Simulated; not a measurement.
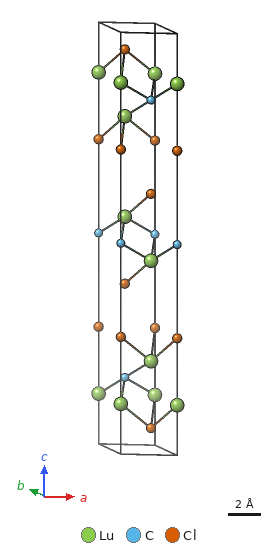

Reference structure: solid Lu2CCl2 (built on the database structure type). The picture is a ball-and-stick view of the conventional cell (3 times the calculation's cell), seen slightly off an axis. Lengths and directions refer to the drawn axes.

Level of theory: DFT, r2SCAN, plane waves, PAW. Settings: plane-wave cutoff 500 eV; k-point mesh 8 × 8 × 8; occupations fixed; no spin polarisation.

The variant: The cell is strained by 0.0 % along c and +0.5 % across it (volume +0.9 %) and the Cl atoms are displaced by 0.01 Å relative to the cell: Cl4 0.01 Å along +c. No relaxation follows.

Input
```yaml
crystal:
  lattice:
    - [1.7968667798, 1.037421519, 9.0336395405]
    - [-1.7968667798, 1.037421519, 9.0336395405]
    - [0.0, -2.074843038, 9.0336395405]
  atoms:
    - { symbol: Lu, position: [0.1191624288, 0.1191624288, 0.1191624288] }
    - { symbol: Lu, position: [0.8808375712, 0.8808375712, 0.8808375712] }
    - { symbol: C, position: [0.5, 0.5, 0.5] }
    - { symbol: Cl, position: [0.722524319, 0.722524319, 0.722524319] }
    - { symbol: Cl, position: [0.277475681, 0.277475681, 0.277475681] }
kpoints:
  mp_grid: { grid: [8, 8, 8] }
  band_path:
    path:
      - [0.0, 0.0, 0.0]
      - [0.5, 0.5, 0.5]
      - [0.824619809, 0.175380191, 0.5]
      - [0.5, -0.175380191, 0.175380191]
      - [0.5, 0.0, 0.0]
      - [0.3376900955, -0.3376900955, 0.0]
      - [0.6623099045, 0.0, 0.3376900955]
      - [0.5, 0.0, 0.5]
      - [0.0, 0.0, 0.5]
    npoints: 1
hamiltonian:
  xc: r2scan
scf:
  occupations: { method: fixed }
  n_extra_bands: 5
output:
  forces: true
  stress: true
  eigenvalues: true
  write_density: true
  write_potential: true
  elf: true
  volumetric_format: npy
```

Launched with:
```bash
dft run input.yaml --threads 4 --pin off --max-ram 4608MiB --backend cpu --events-out ev --progress --plain --runs-dir out
```

### What does the calculation give for the changed structure?

The energy changes by less than 1 meV per atom. Pressure: 1.1 GPa before, 0.5 GPa after. The principal stresses (compression positive) are 1.0 GPa along c and 0.2 GPa across it. The forces stay under 0.01 eV/Å. Among the bonded contacts that change: C–Lu 2.435 → 2.442 Å. The space group stays R-3m (No. 166).

Two timed runs behind this (r2SCAN single point; inputs of 5 atoms) took 13 s of wall time each, on 4 threads of Arm Neoverse V1. The hosts were shared with other jobs. The program was a development build.
